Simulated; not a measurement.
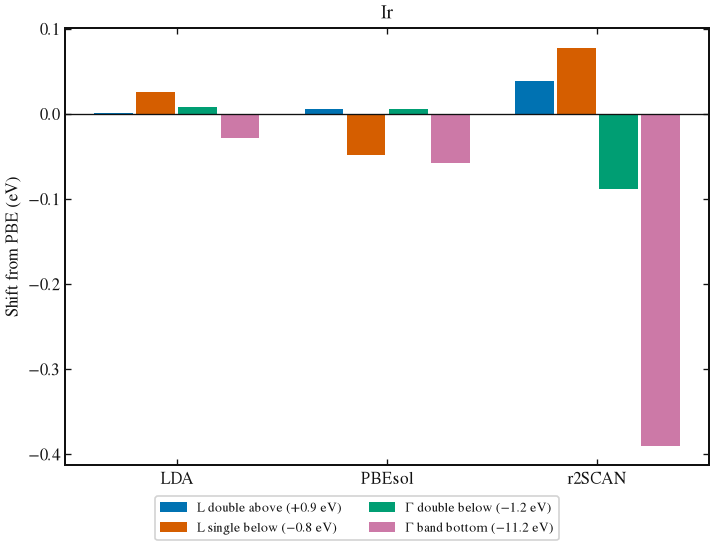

Levels near the Fermi level of fcc Ir, space group Fm-3m, 1 atom in the primitive cell (cubic a = 3.831 Å), a metal, by four methods on one cell, as shifts from PBE. Each level is counted from the Fermi level of its run and named by k point, degeneracy (spin aside) and side; the legend gives its PBE energy; the band bottom is the lowest valence level above the core-like shells. The cell is at 11 GPa in PBE.

Q: Which method departs most from PBE, and how?

A: r2SCAN: it moves L double above by +0.04 eV, L single below by +0.08 eV, Γ double below by −0.09 eV and Γ band bottom by −0.39 eV. At these levels the other methods stay within 0.06 eV of PBE.

Q: How does the occupied bandwidth compare?

A: The Fermi level lies 11.25 eV (LDA), 11.22 eV (PBE), 11.28 eV (PBEsol) and 11.61 eV (r2SCAN) above the band bottom.

| method | L double above (eV) | L single below (eV) | Γ double below (eV) | Γ band bottom (eV) |
| --- | --- | --- | --- | --- |
| LDA | 0.88 | −0.80 | −1.24 | −11.25 |
| PBE | 0.88 | −0.82 | −1.24 | −11.22 |
| PBEsol | 0.89 | −0.87 | −1.24 | −11.28 |
| r2SCAN | 0.92 | −0.75 | −1.33 | −11.61 |

Settings. LDA: all-electron LAPW, 12×12×12 k mesh, Fermi-Dirac smearing of 0.05 eV. PBE: all-electron LAPW, 12×12×12 k mesh, Fermi-Dirac smearing of 0.05 eV. PBEsol: all-electron LAPW, 12×12×12 k mesh, Fermi-Dirac smearing of 0.05 eV. r2SCAN: all-electron LAPW, 12×12×12 k mesh, Fermi-Dirac smearing of 0.05 eV. No run carries moments or holds spin-orbit coupling.

Spin-orbit coupling is left out, which matters for Ir. The Fermi levels are those of this mesh and smearing.

Wall times: LDA single point, 4.3 s; PBE band structure, 11 s; PBEsol band structure, 12 s; r2SCAN band structure, 14 s. They ran on one thread of Arm Neoverse V1 or Intel Xeon 6975P-C (Granite Rapids). Launch command: `dft run input.yaml --threads 1 --pin off --max-ram 3072MiB --backend cpu --events-out ev --progress --plain --runs-dir out`. The times give a sense of scale, and aren't a controlled comparison. The hosts were shared, and the program was a development build.
